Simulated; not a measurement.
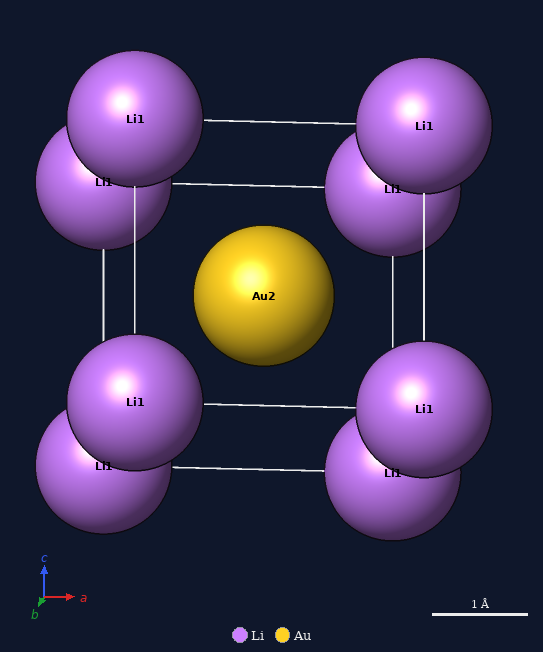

This is a crystal of LiAu (set up in Pm-3m). Style: spheres-only. Shown: the cell of the calculation, from a free direction.

Level of theory: DFT r2SCAN, scalar-relativistic, plane waves, PAW. (plane-wave cutoff 500 eV; k-point mesh 14 × 14 × 14; occupations gaussian; smearing width 0.1 eV; no spin polarisation)

Change: Equal strain along all axes, +6.0 %, is applied. Symmetry leaves the atoms no freedom, so this is a single point.

What is the effect?

Answer. Some distances before and after: Au–Li 2.676 → 2.837 Å. The space group stays Pm-3m (No. 221). Energy change: +71.6 meV per atom. The pressure goes from 0.0 to −6.8 GPa. All forces vanish by symmetry.

Drawn alike, the variant:

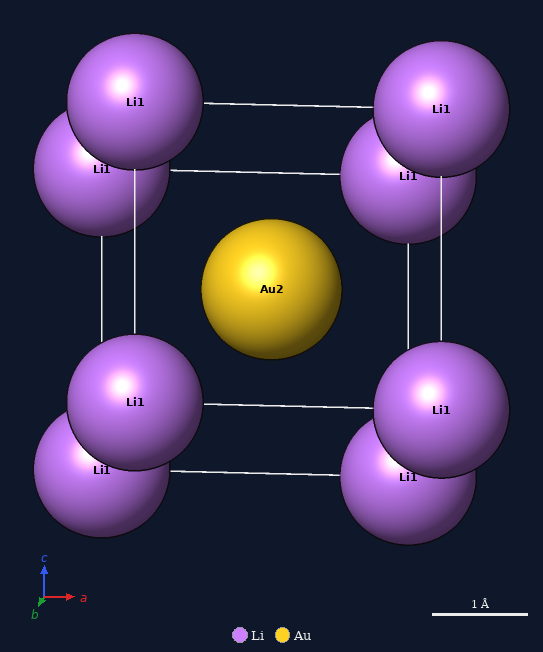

Of two of the runs behind this (r2SCAN single point; inputs of 2 atoms), the shorter took 2.1 s of wall time and the longer 11 s, on one thread (processor not recorded). The program was a development build.
